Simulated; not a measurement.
InN (space group P6_3mc, No. 186). Coordinates: a calculation's input that goes back to an entry of the Crystallography Open Database (an earlier step may have relaxed or displaced it).

```cif
data_structure
_symmetry_space_group_name_H-M 'P6_3mc'
_symmetry_Int_Tables_number 186
_cell_length_a 3.5330
_cell_length_b 3.5330
_cell_length_c 5.6930
_cell_angle_alpha 90.000
_cell_angle_beta 90.000
_cell_angle_gamma 120.000
_cell_volume 61.54
loop_
_atom_site_label
_atom_site_type_symbol
_atom_site_symmetry_multiplicity
_atom_site_Wyckoff_symbol
_atom_site_fract_x
_atom_site_fract_y
_atom_site_fract_z
_atom_site_occupancy
In1 In 2 b 0.33333 0.66667 0.00000 1
N1 N 2 b 0.33333 0.66667 0.37500 1
```

Bonds are taken as In–N below 2.4 Å; no other contact counts. The graph is simplified in the usual way: terminal and isolated atoms are pruned, two-connected atoms become edges.

Derive the underlying net.

The result is a uninodal 4-connected, three-periodic net: In and N are 4-connected nodes. It is the lon net, known from lonsdaleite, wurtzite and tridymite. It is a single net, without interpenetration.

```csv
node,links,point symbol,coordination sequence
In and N,4,6^6,4 12 25 44
```

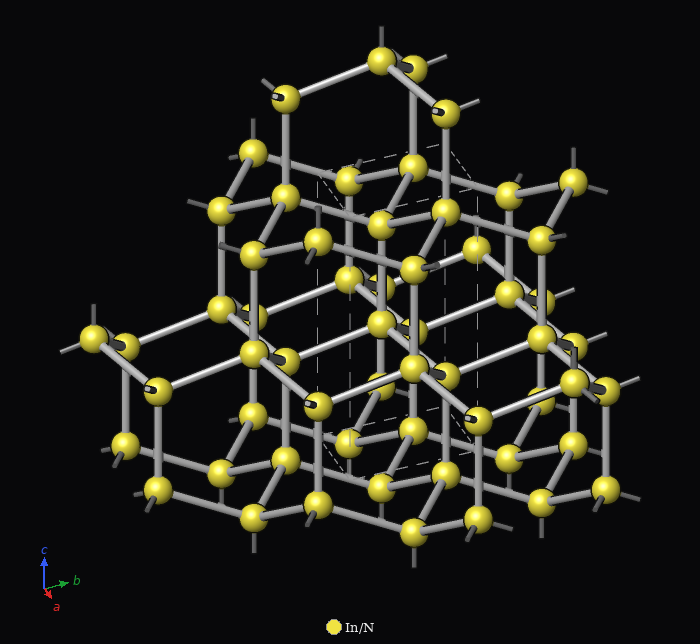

Nodes are coloured by topological kind. Edges to nodes outside the piece are drawn as stubs.

Timing: the calculation behind this (4 atoms in its input) took 2.3 min (wall time) on one thread (processor not recorded). The program was a development build.
